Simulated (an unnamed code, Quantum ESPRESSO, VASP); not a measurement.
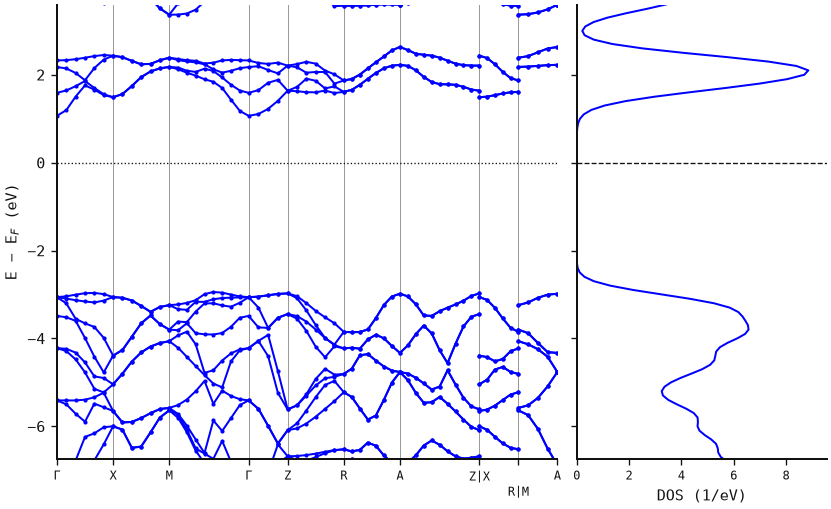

Band structure and density of states. Energies are counted from the Fermi level. The DOS curve is built from the levels of the k mesh with Gaussians 0.55 eV wide, which also blur the band edges; ripples of that width can come from the mesh.

### Which system does the plot belong to?
A. TaAs, space group I4_1md (No. 109), 4 atoms in the primitive cell (a = 3.444 Å, c = 11.736 Å (tetragonal axes)); LDA
B. AlGaO3, space group R32 (No. 155), 10 atoms in the primitive cell (a = 4.893 Å, c = 13.221 Å (hexagonal axes)); PBEsol
C. ZrO2, space group P4_2/nmc, 6 atoms in the cell (a = 3.596 Å, c = 5.177 Å (tetragonal axes)); PBE

C. An insulator. The gap along this path is 4.01 eV and indirect, from the valence-band top between M and Γ to the conduction-band bottom at Γ; the smallest direct gap is 4.13 eV, at Γ. At Z the top valence band lies only 0.03 eV lower. The top valence band spans 0.9 eV and the lowest conduction band 1.2 eV. The direct gaps are 5.46 eV at R, 4.13 eV at Γ and 4.61 eV at Z. A primitive tetragonal lattice: the path Γ–X–M–Γ–Z–R–A–Z|X–R|M–A runs through the special points of its Brillouin zone.

Quantum ESPRESSO 7.5; PBE, SSSP 1.3 efficiency PBE, no spin polarisation, no spin-orbit coupling, 7×7×5 k mesh, 748 eV cutoff, Fermi-Dirac smearing of 0.05 eV.

LDA, GGA and most meta-GGA functionals understate gaps. The cell is at 5 GPa in this functional. The usual form of ZrO2 is monoclinic.

Wall time: LDA band structure in the unnamed code (4 atoms), 99 s on 2 threads of Intel Xeon 6975P-C (Granite Rapids). Time covers all that its run computed. The hosts were shared with other jobs. One program was a development build of the unnamed code.
